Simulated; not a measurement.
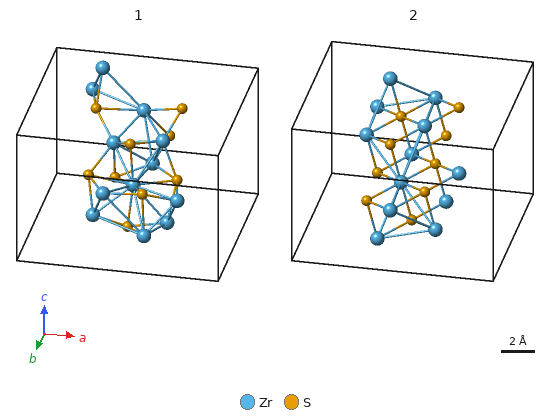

Two geometries of a wire of composition ZrS, drawn at one scale. One is the start of a relaxation, the other its converged end. Style: ball-and-stick. Shown: the cell of the calculation, with the vacuum cut short, from a free direction.

Level of theory: DFT PBE, scalar-relativistic, plane waves, PAW. Set-up: plane-wave cutoff 420 eV; k-point mesh 1 × 1 × 6; occupations gaussian; smearing width 0.05 eV; no spin polarisation; cell relaxed at fixed a, b, alpha, beta, gamma; force threshold 0.02 eV/Å; at most 45 steps.

**Which geometry has the lower energy?**

Structure 1 is the relaxed one. Case: wire along [1 1 1], 18 atoms a period. The largest move relative to the centre of the atoms is that of an S atom, 1.98 Å. Largest moves by element: S 1.98 Å, Zr 1.65 Å. Along the periodic axis the drawn cell goes c 9.056 → 8.639 Å (−4.6 %). Among the contacts that change: S–Zr 2.614 → 4.846 Å, Zr–Zr 5.229 → 3.078 Å, S–Zr 4.528 → 2.491 Å, S–Zr 4.528 → 2.853 Å. New near contacts form, among them: S–Zr (4.53 → 2.49 Å). Near contacts open, among them: S–Zr (2.61 → 4.85 Å). Bond angles that change, for instance: Zr–S–Zr 180.0° → 67.9°, S–Zr–Zr 90.0° → 177.5°, S–Zr–S 180.0° → 132.3°. The energy falls by 9.103 eV per cell of the calculation in 35 accepted moves (41 points after the start). Largest force component: 3 eV/Å at the start, 0.012 eV/Å at the end. The line search rejected the trial steps at points 11, 15, 31, 35, 39 of the run, counted from 0. The SCF was repeated once at an unchanged geometry on a basis and grid sized afresh for the cell, which shifted the energy by 1.7 meV per cell of the calculation at most.

Time and hardware: the PBE cell relaxation behind this (18 atoms in its input) took 10 min of wall time on 4 threads of Intel Xeon 6975P-C (Granite Rapids), with a peak memory of 2.9 GiB. Command: `dft run input.yaml --threads 4 --pin off --max-ram 11264MiB --backend cpu --events-out ev --progress --plain --runs-dir out`. The host was shared, and the program was a development build.
